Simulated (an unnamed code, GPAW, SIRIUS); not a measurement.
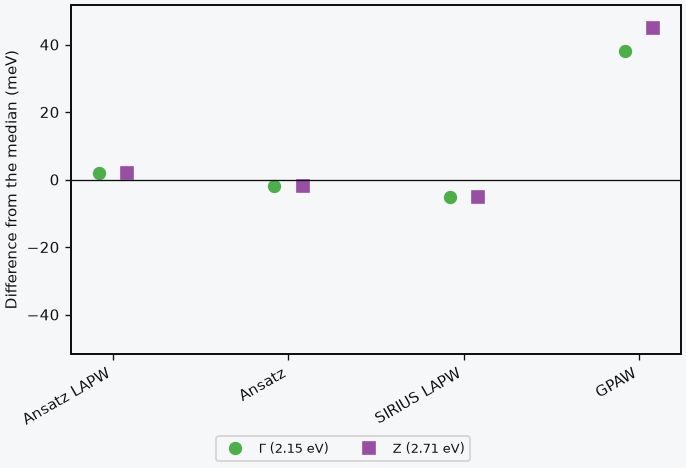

Lowest conduction level at each named k point, counted from the valence-band top at Z, for HgI₂, space group Cmc2_1 (No. 36), 6 atoms in the primitive cell; a = 4.40 Å, b = 4.40 Å, c = 13.94 Å, α = 90.00°, β = 90.00°, γ = 114.85°. Four runs by three programs used PBEsol (no spin polarisation, no spin-orbit coupling) on the same cell and 7×7×2 k mesh. The plot shows each result less the median of the plane-wave and all-electron runs, which the legend gives. In reduced coordinates of the cell that was run, Z is (0, 0, 0.5). The smallest gap over all k points computed is less than these values: 1.96 eV in the unnamed code.

What spread should one expect between these programs?

Answer. The plane-wave and all-electron programs (unnamed code, unnamed-code LAPW, SIRIUS LAPW and GPAW) agree within 50 meV at these points; their potentials differ as well, also in the shells treated as valence.

| program | kind | valence electrons | Γ (eV) | Z (eV) |
| --- | --- | --- | --- | --- |
| unnamed-code LAPW | all-electron | – | 2.152 | 2.717 |
| unnamed code | plane waves | 108 | 2.148 | 2.713 |
| SIRIUS LAPW | all-electron | – | 2.145 | 2.710 |
| GPAW | plane waves | 64 | 2.188 | 2.760 |

Settings. all-electron LAPW, Fermi-Dirac smearing of 0.05 eV (unnamed code). Unnamed-code PAW, 420 eV cutoff, Fermi-Dirac smearing of 0.05 eV (unnamed code). all-electron FP-LAPW, Fermi-Dirac smearing of 0.05 eV (SIRIUS 7.12.0). PAW data sets generated in the run's folder for this functional, 600 eV cutoff, Fermi-Dirac smearing of 0.05 eV (GPAW 26.7.0).

Spin-orbit coupling is left out, which matters for Hg and I. LDA, GGA and most meta-GGA functionals understate gaps. The usual form of HgI2 is red tetragonal. The unnamed code: the PAW data sets were made with another functional.

Wall times with 6 atoms in the input: PBEsol single point in the unnamed code, 90 s on 4 threads; PBEsol band structure in the unnamed code, 2.1 min on 2 threads. They ran on various Arm Neoverse and Intel Xeon processors. Each time covers all that its run computed. The hosts were shared with other jobs. The unnamed code was a development build.
